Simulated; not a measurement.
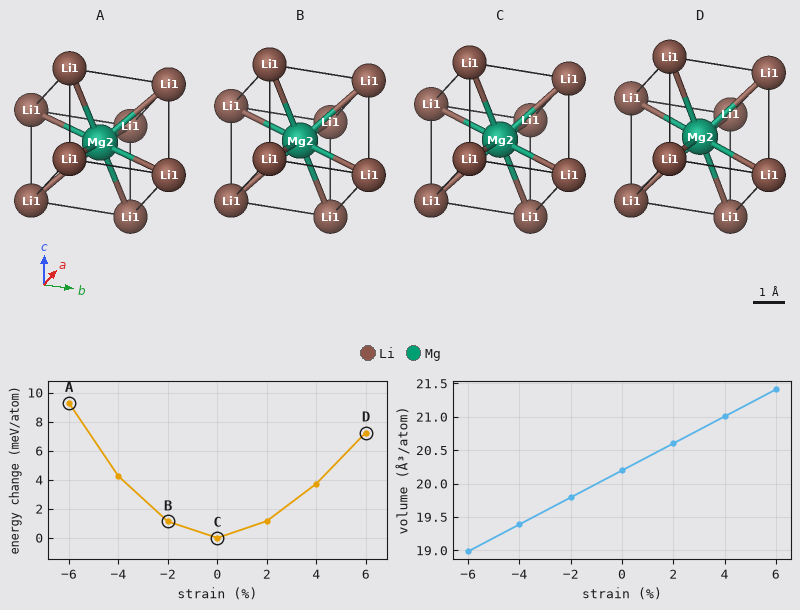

Members of a series of calculations on crystalline LiMg (set up in P4/mmm), marked on the first curve. Style: ball-and-stick. Shown: the cell of the calculation, from a free direction.

Computed with DFT r2SCAN, scalar-relativistic, plane waves, PAW. Set-up: plane-wave cutoff 500 eV; k-point mesh 12 × 12 × 12; occupations gaussian; smearing width 0.1 eV; no spin polarisation.

Question: Describe the series.

Answer: Strain along c alone, the other axes held, atoms relaxed. A (strain −6.0 %): energy change 9.3 meV/atom, volume 18.99 Å³ per atom. B (strain −2.0 %): energy change 1.1 meV/atom, volume 19.79 Å³ per atom. C (strain 0.0 %): energy change 0.0 meV/atom, volume 20.20 Å³ per atom. D (strain 6.0 %): energy change 7.3 meV/atom, volume 21.41 Å³ per atom. The rest compares A with D. The drawn cell changes as follows: a = b unchanged at 3.432 Å, c 3.224 → 3.635 Å (+12.8 %); the volume changes by +12.8 %. Among the bonded contacts that change: Mg–Mg 3.224 → 3.635 Å, Li–Mg 2.913 → 3.032 Å.

Cost: 7 of the runs behind this (r2SCAN single point; inputs of 2 atoms) took 4.8 to 8.4 s of wall time each (median 6.2 s), on one thread (processor not recorded). The program was a development build.
